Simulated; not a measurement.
## ZrSiO$_{4}$: a failed or faulty run and its cure

System: ZrSiO$_{4}$ (P1, 12 atoms in the cell).
Method of run 1: DFT, PBE, plane waves, PAW, Ueff = 30 eV on Si f.

The structure derives from an entry of the Crystallography Open Database. Text and figures count atoms from 1; the logs count them from 0 in places.

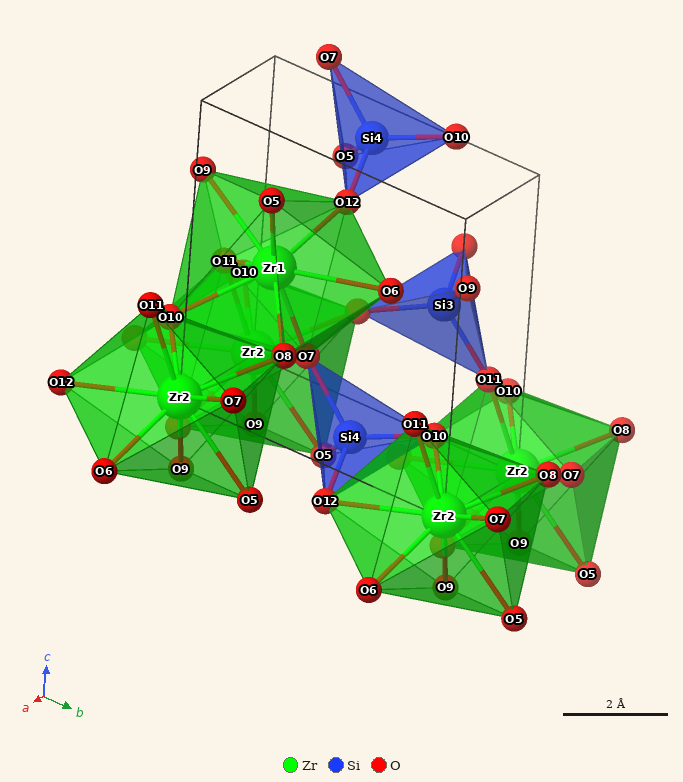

Fig. 1: The input geometry (polyhedral view of the cell of the calculation, seen slightly off an axis; polyhedra are completed across the faces of the cell; atoms are numbered from 1 in the order of the input).

### Input file, run 1
```yaml
crystal:
  lattice:
    - [-3.40781028, 3.38060776, 3.080056705]
    - [3.43915596, -3.42684862, 3.165749495]
    - [3.47388028, 3.49291862, -3.131128815]
  atoms:
    - { symbol: Zr, position: [0.7574921478, 0.2488104465, 0.5031966097] }
    - { symbol: Zr, position: [0.0009131342, 0.000776915, 0.009296201] }
    - { symbol: Si, position: [0.2510904736, 0.7505773815, 0.5039246254] }
    - { symbol: Si, position: [0.4992759202, 0.5061353117, 0.000784017] }
    - { symbol: O, position: [0.1234907273, 0.3165522227, 0.809111957] }
    - { symbol: O, position: [0.0724168837, 0.7632262223, 0.6774871046] }
    - { symbol: O, position: [0.5104229745, 0.3294304968, 0.2034928561] }
    - { symbol: O, position: [0.0781522503, 0.3911676431, 0.3131364765] }
    - { symbol: O, position: [0.609826609, 0.9239756479, 0.6808047979] }
    - { symbol: O, position: [0.6835680273, 0.8614274643, 0.1740241108] }
    - { symbol: O, position: [0.2487741143, 0.933055528, 0.3260137279] }
    - { symbol: O, position: [0.6645767378, 0.4748647203, 0.7987275163] }
basis:
  ecutwfc: 420
kpoints:
  mp_grid: { grid: [6, 6, 6] }
hamiltonian:
  xc: pbe
  hubbard: { sites: [{ species: Si, l: f, u_eff: 30.0 }] }
scf:
  occupations: { method: gaussian, width: 0.02 }
  max_iter: 80
output:
  forces: true
  eigenvalues: true
  stress: true
```

Command:
```bash
dft run input.yaml --threads 2 --pin off --max-ram 3584MiB --backend cpu --events-out ev --progress --plain --runs-dir out
```

Hardware: 2 threads of Arm Neoverse V1, 24 GiB of memory available, shared host.

### Output (run 1)
```
Error: inconsistent input (hamiltonian.hubbard.sites[].l, hamiltonian.hubbard.sites[].shell): the file of Si doesn't list 4f, and it can't be added: PBE doesn't bind the shell 4f of the free atom, whose level lies at +1.08 eV. Type an atom or ion with it (hamiltonian.pseudopotentials.projection_atoms), take another file or name another shell
```

### Diagnose this run and give a change of the input that cures it.

The input was spoiled on purpose: a U on a shell that isn't there (`hamiltonian.hubbard`). The program refused the input: “inconsistent input (hamiltonian.hubbard.sites[].l, hamiltonian.hubbard.sites[].shell): the file of Si doesn't list 4f, and it can't be added: PBE doesn't bind the shell 4f of the free atom, whose level lies at +1.08 eV …”

A run of the same system that converges differs from this input as follows (lines with − go, lines with + come):
```diff
-  hubbard: { sites: [{ species: Si, l: f, u_eff: 30.0 }] }
-  max_iter: 80
+  write_density: true
+  write_potential: true
+  elf: true
+  volumetric_format: npy
```

### Output, shortened to warnings, some set-up lines, iterations and results (run 2)
```
Basis set: ecut = 420 eV, 2913 PW (Γ), exchange–correlation on 80×80×80 points (8 copies of the dense FFT grid, shifted against one another)
Symmetry: 1 space group operations
k-points: 112 of 216 (time reversal used)
Initial density: superposition of atomic densities (neutral atoms: chi_scale 0, normalization atom), corrected by the library's trained network
[...]
SCF iter   1: F=—  HF=-14195.153164 eV  |F-HF|=—  |Δ(HF+E_count)|=         —  Δρ=2.47e-3  dr2=4.53e-3  ethr=1.77e-3  ⟨swp⟩=6.1  Hψ=23875  notcnv=0  defer=2
SCF iter   2: F=—  HF=-14195.154411 eV  |F-HF|=—  |Δ(HF+E_count)|=   1.25e-3  Δρ=1.30e-3  dr2=6.27e-4  ethr=5.67e-6  ⟨swp⟩=2.0  Hψ=12018  notcnv=0  defer=526
SCF iter   3: F=—  HF=-14195.155134 eV  |F-HF|=—  |Δ(HF+E_count)|=   7.23e-4  Δρ=4.99e-4  dr2=1.33e-4  ethr=7.84e-7  ⟨swp⟩=2.6  Hψ=10383  notcnv=0  defer=526
SCF iter   4: F=—  HF=-14195.155368 eV  |F-HF|=—  |Δ(HF+E_count)|=   2.34e-4  Δρ=1.22e-4  dr2=2.23e-5  ethr=1.67e-7  ⟨swp⟩=2.0  Hψ=9556  notcnv=0  defer=526
SCF iter   5: F=—  HF=-14195.155439 eV  |F-HF|=—  |Δ(HF+E_count)|=   7.03e-5  Δρ=4.52e-5  dr2=4.25e-6  ethr=2.79e-8  ⟨swp⟩=2.0  Hψ=8246  notcnv=0  defer=526
SCF iter   6: F=—  HF=-14195.155440 eV  |F-HF|=—  |Δ(HF+E_count)|=   1.88e-6  Δρ=2.08e-5  dr2=4.58e-7  ethr=5.32e-9  ⟨swp⟩=2.0  Hψ=7986  notcnv=0  defer=526
SCF iter   7: F=-14195.155440 eV  HF=-14195.155440 eV  |F-HF|=9.02e-10  |Δ(HF+E_count)|=   2.18e-8  Δρ=8.12e-6  dr2=8.75e-8  ethr=1.25e-10  ⟨swp⟩=14.7  Hψ=39261  notcnv=0
SCF 1 converged in 7 iterations: F = -14195.155440 eV  dr2 = 8.75e-8
SCF converged after 7 iterations
Free energy (F): -14195.155440 eV
Harris-Foulkes:  -14195.155440 eV  (|F-HF|=9.02e-10)
Internal energy: -14195.155440 eV  (E = F + TS)
E sigma→0 (E₀):  -14195.155440 eV
Fermi energy:    8.598501 eV
--- Per-component energies (eV) ---
  E_band       = -384.945147
  E_kinetic    = 2143.952088
  E_local      = -4547.326505  (includes V_loc(G=0)·N_el)
  E_nonlocal   = 578.789679
  E_hartree    = 1557.427583
  E_xc         = -1023.601330
  E_vxc        = -1227.981294  (∫ρ·V_xc dr)
  E_paw        = -8194.960464  (= ΣΔE_a)
  E_vpaw       = -447.245607  (= ΣTr[D̂ρ^β])
  E_aug_tail   = 0.019861  (compensation charges beyond the density's cutoff)
  E_ewald      = -4709.456353
  E_smearing   = -0.000000  (= −TS)
  E_closure    = 0.000000  (closes the sum)
  Σ components = -14195.155440   (vs F -14195.155440, Δ=0.00e0)
--- Forces (eV/Å), atoms counted from 1 ---
  atom   1  Zr     0.62578789    -0.70863609    -0.43066345
  atom   2  Zr    -0.34149873    -0.05100348     0.49273478
  atom   3  Si    -0.49270712    -0.45606726     0.42464279
  atom   4  Si    -1.52345714     0.60498859    -1.28967641
  atom   5  O      0.18934858     1.88199800     1.14648087
  atom   6  O      0.19410742     0.41827931    -0.73187868
  atom   7  O     -0.42609240    -2.26662064     1.03210584
  atom   8  O      0.64975748     0.01941602    -0.29979699
  atom   9  O     -0.07368723     0.30588548     0.23213310
  atom  10  O     -0.15907350    -0.03375168    -0.19303172
  atom  11  O     -0.46433526    -0.07165014    -0.05953103
  atom  12  O      1.82184248     0.35716535    -0.32349435
  max |Σ_I F_I| component: 2.47e-5 eV/Å
--- Stress (GPa, compression-positive) ---
      -16.616067      -1.203811      -0.224319
       -1.203810     -17.508004       1.844397
       -0.224318       1.844398     -19.272910
  P = ⅓ Tr σ = -17.7990 GPa (-177.990 kbar)
```

### The two runs side by side

```tsv
quantity	run 1	run 2
outcome	refused	converged
free energy per atom (eV)	–	−1182.9296
gap on the mesh (eV)	–	3.97
pressure (GPa)	–	−17.80
volume per atom (Å³)	–	12.36
largest force (eV/Å)	–	2.527
SCF iterations	–	7
irreducible k-points	–	112
plane waves at Γ	–	2913
```

Notes on run 2: The cell is under a tension of 17.8 GPa at this level, so it is not at its volume of zero pressure.
